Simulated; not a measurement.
System: C, space group Fd-3m (No. 227).

The given structure:
```xyz
2
Lattice="0.0000 1.7834 1.7834 1.7834 0.0000 1.7834 1.7834 1.7834 0.0000" Properties=species:S:1:pos:R:3 pbc="T T T"
C     2.6751    2.6751    2.6751
C     1.7834    1.7834    1.7834
```

How it was computed, with an electronic-structure code: plane-wave DFT, no spin polarisation; elastic constants in Voigt order on the axes of the given cell. Level: LDA.

k mesh 10×10×10; occupations fixed; potentials built-in PAW; wave cutoff 420 eV; density cutoff 1680 eV; program settings xc grid level 1.

Describe the result: the Young's modulus as a function of direction in the xy, xz and yz planes.

Over all directions E runs from 1019 to 1159 GPa, a ratio of 1.14. E is 1019 GPa along x, y and z alike, and 1159 GPa along the body diagonal x + y + z. The Hill averages are K = 421 GPa and G = 518 GPa; K/G = 0.81.

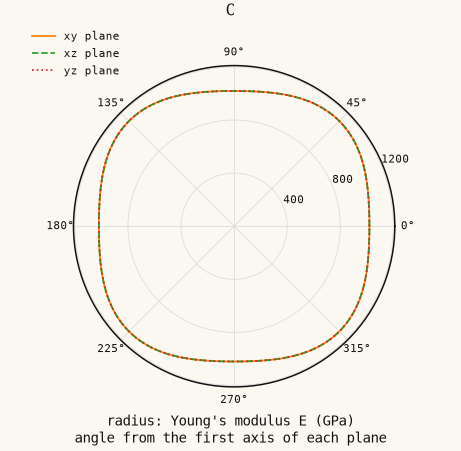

Keep in mind: cell stressed by over 3 GPa; pulay correction over one gpa.

Time and hardware: the LDA elastic-constant run behind this (2 atoms in its input) took 4.7 s (wall time) on 2 threads of Intel Xeon at 2.7 GHz, with a peak memory of 0.31 GiB. The host was shared with other jobs. The program was a development build.
